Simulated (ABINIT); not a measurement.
## Electronic-structure run, with input and output: Ta (part 3 of 3)

Ta (1 atom in the cell); Kohn-Sham DFT of a periodic cell, PBE, PseudoDojo NC SR PBE v0.5 standard, no spin polarisation (ABINIT 10.8.3); cutoff 789.13 eV, 11×11×11 k-mesh, fermi-dirac of 0.05 eV. The structure derives from an entry of the Crystallography Open Database.

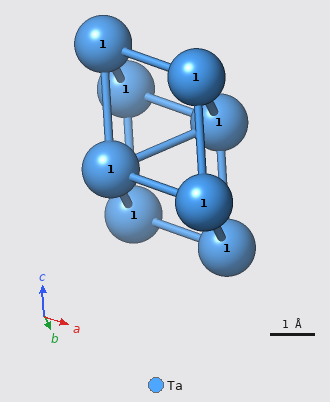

**Figure 1.** The input geometry (ball-and-stick view of the cell of the calculation, seen at an oblique angle; atoms are numbered from 1 in the order of the input).

### The program's output, continued
```
  2.18E-13  5.73E-13  1.40E-13  7.76E-13  3.91E-13  3.16E-13  1.69E-13  6.25E-13
  3.64E-13  7.22E-13  5.64E-13  7.32E-13  7.19E-13  1.47E-12  7.51E-11
 -1.9629E+00 -7.4419E-01 -7.4419E-01 -7.2115E-01  4.0921E-01  4.6511E-01
  4.6511E-01  6.7099E-01  6.7099E-01  8.0917E-01  9.4030E-01  9.4030E-01
  1.1014E+00  1.2908E+00  1.2908E+00
 Non-SCF case, kpt   31 (  0.35714 -0.07143  0.35714), residuals and eigenvalues=
  7.43E-13  8.20E-14  5.83E-14  6.43E-13  1.28E-13  1.78E-13  1.80E-13  2.12E-13
  2.47E-13  4.12E-13  3.50E-13  7.28E-13  7.30E-13  1.69E-12  2.70E-12
 -1.9624E+00 -7.4588E-01 -7.4588E-01 -7.2104E-01  4.2359E-01  4.5059E-01
  4.5059E-01  6.6250E-01  6.6250E-01  8.3509E-01  9.4278E-01  9.4278E-01
  1.1973E+00  1.2518E+00  1.2518E+00
 Non-SCF case, kpt   32 (  0.39286 -0.17857  0.39286), residuals and eigenvalues=
  1.75E-13  3.46E-13  2.44E-13  1.06E-13  4.18E-13  4.07E-13  8.37E-13  1.58E-13
  1.31E-13  2.90E-13  3.67E-13  4.49E-13  7.82E-13  1.78E-11  1.42E-10
 -1.9618E+00 -7.4628E-01 -7.4628E-01 -7.2671E-01  4.2208E-01  4.2208E-01
  4.7481E-01  6.6954E-01  6.6954E-01  8.5561E-01  9.3090E-01  9.3090E-01
  1.2499E+00  1.2499E+00  1.2737E+00
 Non-SCF case, kpt   33 (  0.42857 -0.28571  0.42857), residuals and eigenvalues=
  5.67E-13  9.59E-13  3.10E-13  9.85E-13  1.76E-13  3.87E-13  3.70E-13  5.19E-13
  6.37E-13  9.74E-13  8.54E-13  5.62E-13  6.61E-13  7.39E-13  2.01E-10
 -1.9610E+00 -7.4586E-01 -7.4586E-01 -7.3510E-01  3.9103E-01  3.9103E-01
  5.5932E-01  6.9270E-01  6.9270E-01  8.6845E-01  8.9390E-01  8.9390E-01
  1.2304E+00  1.2843E+00  1.2843E+00
 Non-SCF case, kpt   34 (  0.46429 -0.39286  0.46429), residuals and eigenvalues=
  1.89E-13  2.54E-13  7.87E-14  1.46E-13  4.07E-13  1.60E-13  1.53E-13  2.63E-13
  5.30E-13  1.87E-13  1.74E-13  4.42E-13  6.08E-13  8.12E-09  7.10E-04
 -1.9604E+00 -7.4524E-01 -7.4524E-01 -7.4222E-01  3.6841E-01  3.6841E-01
  6.6630E-01  7.2644E-01  7.2644E-01  8.4592E-01  8.4592E-01  8.5828E-01
  1.1245E+00  1.3268E+00  1.3279E+00
 Non-SCF case, kpt   35 (  0.50000 -0.50000  0.50000), residuals and eigenvalues=
  7.69E-13  7.14E-13  3.27E-13  9.53E-14  1.16E-13  4.73E-13  4.85E-13  8.58E-13
  7.81E-13  3.18E-13  6.44E-13  1.66E-13  3.34E-13  2.93E-13  2.58E-04
 -1.9601E+00 -7.4497E-01 -7.4497E-01 -7.4497E-01  3.6025E-01  3.6025E-01
  7.5136E-01  7.5136E-01  7.5136E-01  8.1532E-01  8.1532E-01  8.1532E-01
  1.0756E+00  1.3460E+00  1.3490E+00

--- !ResultsGS
iteration_state: {dtset: 2, }
comment   : Summary of ground state results
lattice_vectors:
- [ -3.1204670,   3.1204670,   3.1204670, ]
- [  3.1204670,  -3.1204670,   3.1204670, ]
- [  3.1204670,   3.1204670,  -3.1204670, ]
lattice_lengths: [   5.40481,    5.40481,    5.40481, ]
lattice_angles: [109.471, 109.471, 109.471, ] # degrees, (23, 13, 12)
lattice_volume:   1.2153987E+02
convergence: {deltae:  0.000E+00, res2:  0.000E+00, residm:  9.972E-13, diffor:  0.000E+00, }
etotal    :  -6.51038375E+01
entropy   :   0.00000000E+00
fermie    :   4.99623202E-01
cartesian_stress_tensor: null
pressure_GPa: null
xred      :
- [  0.0000E+00,   0.0000E+00,   0.0000E+00, Ta]
cartesian_forces: null
force_length_stats: {min: null, max: null, mean: null, }
...

 Integrated electronic density in atomic spheres:
 ------------------------------------------------
 Atom  Sphere_radius  Integrated_density
    1        2.00000          9.24854061
================================================================================

 ----iterations are completed or convergence reached----

 Mean square residual over all n,k,spin=   41.558E-14; max=  99.715E-14
 reduced coordinates (array xred) for    1 atoms
       0.000000000000      0.000000000000      0.000000000000

 cartesian coordinates (angstrom) at end:
    1      0.00000000000000     0.00000000000000     0.00000000000000
 length scales=  5.404807309500  5.404807309500  5.404807309500 bohr
              =  2.860100855569  2.860100855569  2.860100855569 angstroms
 Eigenvalues (   eV  ) for nkpt=  35  k points:
 kpt#   1, nband= 15, wtk=  1.00000, kpt=  0.0000  0.0000  0.0000 (reduced coord)
 -53.53951  -19.45264  -19.45264  -19.45264    5.68916   14.33828   14.33828   14.33828
  17.61413   17.61413   28.19645   28.19645   28.19645   39.47938   39.47941
 kpt#   2, nband= 15, wtk=  1.00000, kpt=  0.0625 -0.0625  0.0625 (reduced coord)
 -53.53083  -19.51893  -19.48268  -19.48268    6.03564   14.29030   14.29030   14.50298
  17.03596   17.81216   28.79398   28.79398   28.83788   35.98874   39.94430
 kpt#   3, nband= 15, wtk=  1.00000, kpt=  0.1250 -0.1250  0.1250 (reduced coord)
 -53.50654  -19.69023  -19.56884  -19.56884    7.00919   14.24038   14.24038   14.98912
  15.68588   18.31689   30.31892   30.44595   30.44595   31.86526   40.12479
 kpt#   4, nband= 15, wtk=  1.00000, kpt=  0.1875 -0.1875  0.1875 (reduced coord)
 -53.47139  -19.90158  -19.69933  -19.69933    8.41373   14.12458   14.37771   14.37771
  15.77089   18.77118   28.90761   31.97550   32.65167   32.65167   37.96191
 kpt#   5, nband= 15, wtk=  1.00000, kpt=  0.2500 -0.2500  0.2500 (reduced coord)
 -53.43180  -20.08701  -19.85536  -19.85536    9.88468   12.66304   14.85785   14.85785
  16.79769   18.63525   28.05822   32.85485   32.85485   33.47896   37.84194
 kpt#   6, nband= 15, wtk=  1.00000, kpt=  0.3125 -0.3125  0.3125 (reduced coord)
 -53.39429  -20.20784  -20.01336  -20.01336   10.77468   11.44565   15.76549   15.76549
  17.97923   18.44701   29.23288   30.08764   30.08764   34.74652   39.33105
 kpt#   7, nband= 15, wtk=  1.00000, kpt=  0.3750 -0.3750  0.3750 (reduced coord)
 -53.36415  -20.26146  -20.14863  -20.14863   10.54246   10.62372   17.12472   17.12472
  19.15882   19.40391   26.99655   26.99655   30.92610   35.74205   36.14862
 kpt#   8, nband= 15, wtk=  1.00000, kpt=  0.4375 -0.4375  0.4375 (reduced coord)
 -53.34487  -20.27249  -20.23958  -20.23958    9.98911   10.06163   18.89510   18.89510
  20.08411   21.14715   24.11544   24.11544   30.37613   35.90871   36.40745
 kpt#   9, nband= 15, wtk=  1.00000, kpt=  0.5000 -0.5000  0.5000 (reduced coord)
 -53.33827  -20.27162  -20.27162  -20.27162    9.80293    9.80293   20.44554   20.44554
  20.44554   22.18602   22.18602   22.18602   29.26975   36.62568   36.70715
 kpt#  10, nband= 15, wtk=  1.00000, kpt=  0.4167 -0.4167  0.5000 (reduced coord)
 -53.34404  -20.29625  -20.24333  -20.22037    9.98146   10.02605   18.76740   18.78228
  20.50518   22.16710   23.14306   23.80618   30.43761   36.03831   36.28767
 kpt#  11, nband= 15, wtk=  1.00000, kpt=  0.3333 -0.3333  0.5000 (reduced coord)
 -53.35979  -20.36298  -20.16523  -20.07827   10.41510   10.67783   16.60324   16.60408
  20.67151   22.02410   23.93365   25.80619   32.58143   34.87851   35.86063
 kpt#  12, nband= 15, wtk=  1.00000, kpt=  0.2500 -0.2500  0.5000 (reduced coord)
 -53.38124  -20.45281  -20.05661  -19.87888   10.66047   11.70538   14.71869   15.32293
  20.90725   21.54067   24.46472   27.49316   31.55469   34.06844   38.40861
 kpt#  13, nband= 15, wtk=  1.00000, kpt=  0.1667 -0.1667  0.5000 (reduced coord)
 -53.40263  -20.54118  -19.94564  -19.67295   10.17970   13.01263   13.27561   15.61981
  20.56774   21.15386   24.88680   28.83102   28.93237   34.08110   40.76420
 kpt#  14, nband= 15, wtk=  1.00000, kpt=  0.0833 -0.0833  0.5000 (reduced coord)
 -53.41825  -20.60497  -19.86284  -19.51773    9.50289   12.37109   14.39828   16.79382
  19.29451   21.34204   25.18288   26.46681   29.76398   34.76554   40.04687
 kpt#  15, nband= 15, wtk=  1.00000, kpt=  0.0000  0.0000  0.5000 (reduced coord)
 -53.42395  -20.62813  -19.83219  -19.45992    9.22724   12.06303   15.18143   17.49517
  18.52769   21.41266   25.30413   25.33409   30.11586   35.25982   39.64438
 kpt#  16, nband= 15, wtk=  1.00000, kpt=  0.0000  0.0000  0.4167 (reduced coord)
 -53.43176  -20.55505  -19.80762  -19.45940    9.20029   12.18377   14.50402   17.56932
  18.37770   20.51110   25.79434   26.09863   31.35337   35.99847   37.95373
 kpt#  17, nband= 15, wtk=  1.00000, kpt=  0.0000  0.0000  0.3333 (reduced coord)
 -53.45304  -20.35168  -19.73990  -19.45801    8.88701   12.53044   13.59845   17.37765
  18.06584   18.71003   27.04831   28.01473   34.12251   35.12415   36.52438
 kpt#  18, nband= 15, wtk=  1.00000, kpt=  0.0000  0.0000  0.2500 (reduced coord)
 -53.48200  -20.06448  -19.64592  -19.45616    7.97710   13.05134   13.51275   16.93330
  17.02540   17.79653   28.47097   30.17372   32.42821   34.65616   36.15127
 kpt#  19, nband= 15, wtk=  1.00000, kpt=  0.0000  0.0000  0.1667 (reduced coord)
 -53.51082  -19.76529  -19.55019  -19.45437    6.84362   13.64377   13.96208   15.52899
  16.93117   17.65369   28.93664   30.21493   30.52514   34.88380   36.06164
 kpt#  20, nband= 15, wtk=  1.00000, kpt=  0.0000  0.0000  0.0833 (reduced coord)
 -53.53184  -19.53782  -19.47896  -19.45309    5.99623   14.13961   14.27281   14.64125
  17.30885   17.61508   28.46674   28.72802   28.98873   37.14266   38.19286
 kpt#  21, nband= 15, wtk=  1.00000, kpt=  0.0000  0.0000  0.0000 (reduced coord)
 -53.53951  -19.45264  -19.45264  -19.45264    5.68916   14.33828   14.33828   14.33828
  17.61413   17.61413   28.19645   28.19645   28.19645   39.47938   39.47941
 kpt#  22, nband= 15, wtk=  1.00000, kpt=  0.0357  0.0357  0.0357 (reduced coord)
 -53.53109  -19.55452  -19.46309  -19.46309    6.02660   14.15991   14.15991   14.73197
  17.45602   17.45602   28.40041   28.95753   28.95753   37.67684   37.67698
 kpt#  23, nband= 15, wtk=  1.00000, kpt=  0.0714  0.0714  0.0714 (reduced coord)
 -53.50846  -19.81110  -19.49660  -19.49660    6.95839   13.61933   13.61933   15.90689
  17.32950   17.32950   29.01222   30.33856   30.33856   36.32819   36.32935
 kpt#  24, nband= 15, wtk=  1.00000, kpt=  0.1071  0.1071  0.1071 (reduced coord)
 -53.47850  -20.10722  -19.55787  -19.55787    8.29554   12.91262   12.91262   17.51941
  17.51941   17.80610   30.03161   30.20754   30.20754   32.30874   37.89803
 kpt#  25, nband= 15, wtk=  1.00000, kpt=  0.1429  0.1429  0.1429 (reduced coord)
 -53.44970  -20.32423  -19.65011  -19.65011    9.83085   12.34952   12.34952   17.91025
  17.91025   20.23037   28.06214   29.03895   29.03895   31.45788   38.95402
 kpt#  26, nband= 15, wtk=  1.00000, kpt=  0.1786  0.1786  0.1786 (reduced coord)
 -53.42886  -20.38583  -19.77055  -19.77055   11.33442   12.08832   12.08832   18.31538
  18.31538   22.76084   24.26833   27.95773   27.95773   33.28951   38.29357
 kpt#  27, nband= 15, wtk=  1.00000, kpt=  0.2143  0.2143  0.2143 (reduced coord)
 -53.41851  -20.27711  -19.90829  -19.90829   12.13190   12.13190   12.38518   18.59945
  18.59945   21.56665   24.86125   27.12563   27.12563   35.52330   39.24500
 kpt#  28, nband= 15, wtk=  1.00000, kpt=  0.2500  0.2500  0.2500 (reduced coord)
 -53.41626  -20.04602  -20.04602  -20.04602   12.37326   12.37326   12.37326   18.70192
  18.70192   20.65491   26.39882   26.39882   26.39882   38.15281   38.15281
 kpt#  29, nband= 15, wtk=  1.00000, kpt=  0.2857  0.1429  0.2857 (reduced coord)
 -53.41628  -20.16492  -20.16492  -19.79029   11.60663   12.62617   12.62617   18.58258
  18.58258   21.17714   25.79492   25.79492   27.91056   36.64892   36.64892
 kpt#  30, nband= 15, wtk=  1.00000, kpt=  0.3214  0.0357  0.3214 (reduced coord)
 -53.41236  -20.25040  -20.25040  -19.62342   11.13518   12.65625   12.65625   18.25858
  18.25858   22.01855   25.58687   25.58687   29.97101   35.12366   35.12366
 kpt#  31, nband= 15, wtk=  1.00000, kpt=  0.3571 -0.0714  0.3571 (reduced coord)
 -53.40080  -20.29643  -20.29643  -19.62055   11.52653   12.26131   12.26131   18.02763
  18.02763   22.72409   25.65444   25.65444   32.57970   34.06384   34.06384
 kpt#  32, nband= 15, wtk=  1.00000, kpt=  0.3929 -0.1786  0.3929 (reduced coord)
 -53.38218  -20.30722  -20.30722  -19.77475   11.48529   11.48529   12.92023   18.21905
  18.21905   23.28228   25.33096   25.33096   34.01230   34.01230   34.65954
 kpt#  33, nband= 15, wtk=  1.00000, kpt=  0.4286 -0.2857  0.4286 (reduced coord)
 -53.36117  -20.29575  -20.29575  -20.00316   10.64056   10.64056   15.21995   18.84937
  18.84937   23.63175   24.32419   24.32419   33.48010   34.94784   34.94784
 kpt#  34, nband= 15, wtk=  1.00000, kpt=  0.4643 -0.3929  0.4643 (reduced coord)
 -53.34457  -20.27907  -20.27907  -20.19682   10.02486   10.02486   18.13093   19.76755
  19.76755   23.01860   23.01860   23.35502   30.60048   36.10488   36.13428
 kpt#  35, nband= 15, wtk=  1.00000, kpt=  0.5000 -0.5000  0.5000 (reduced coord)
 -53.33827  -20.27162  -20.27162  -20.27162    9.80293    9.80293   20.44554   20.44554
  20.44554   22.18602   22.18602   22.18602   29.26975   36.62568   36.70715

== END DATASET(S) ==============================================================
================================================================================

 -outvars: echo values of variables after computation  --------
            acell      5.4048073095E+00  5.4048073095E+00  5.4048073095E+00 Bohr
           etotal1    -6.5103837510E+01
            fcart1    -0.0000000000E+00 -0.0000000000E+00 -0.0000000000E+00
            rprim     -5.7735026920E-01  5.7735026920E-01  5.7735026920E-01
                       5.7735026920E-01 -5.7735026920E-01  5.7735026920E-01
                       5.7735026920E-01  5.7735026920E-01 -5.7735026920E-01
           strten1    -8.5908705972E-05 -8.5908705972E-05 -8.5908705972E-05
                       0.0000000000E+00  0.0000000000E+00  0.0000000000E+00
 Calculation completed.
```

This output came from the following input.

### The input
```
ndtset 2

pp_dirpath "./"
pseudos "Ta.upf"

acell 5.4048073095 5.4048073095 5.4048073095
rprim
    -0.5773502692     0.5773502692     0.5773502692
     0.5773502692    -0.5773502692     0.5773502692
     0.5773502692     0.5773502692    -0.5773502692
ntypat 1
znucl 73
natom 1
typat 1
xred
     0.0000000000     0.0000000000     0.0000000000

ecut 29.0

ixc 11

occopt 3
tsmear 0.05 eV

nstep 100

iomode 3
prtwf 0
prteig 0
prtebands 0
enunit 1
prtden1 1

kptopt1 1
ngkpt1 11 11 11
nshiftk1 1
shiftk1 0.0 0.0 0.0
nband1 11
tolvrs1 1.0e-10

iscf2 -2
getden2 1
nband2 15
nbdbuf2 2
tolwfr2 1.0e-12
kptopt2 -5
ndivsm2 6
prteig2 1
kptbounds2
     0.0000000000     0.0000000000     0.0000000000
     0.5000000000    -0.5000000000     0.5000000000
     0.0000000000     0.0000000000     0.5000000000
     0.0000000000     0.0000000000     0.0000000000
     0.2500000000     0.2500000000     0.2500000000
     0.5000000000    -0.5000000000     0.5000000000
```

Command:
```bash
abinit run.abi > log 2>&1
```

### Summary

- outcome: converged
- space group (tolerance 0.01 Å): Im-3m (229)
- electrons treated: 13
- free energy: −1771.5657 eV
- Fermi energy: 13.595 eV
- gap on the k-point mesh: none (metallic)
- pressure: 2.53 GPa
- largest force (length of the vector): under 0.001 eV/Å
- hardware: 1 thread of Arm Neoverse V2, 24 GiB of memory available, shared host

Spin–orbit coupling is left out, which matters for Ta.
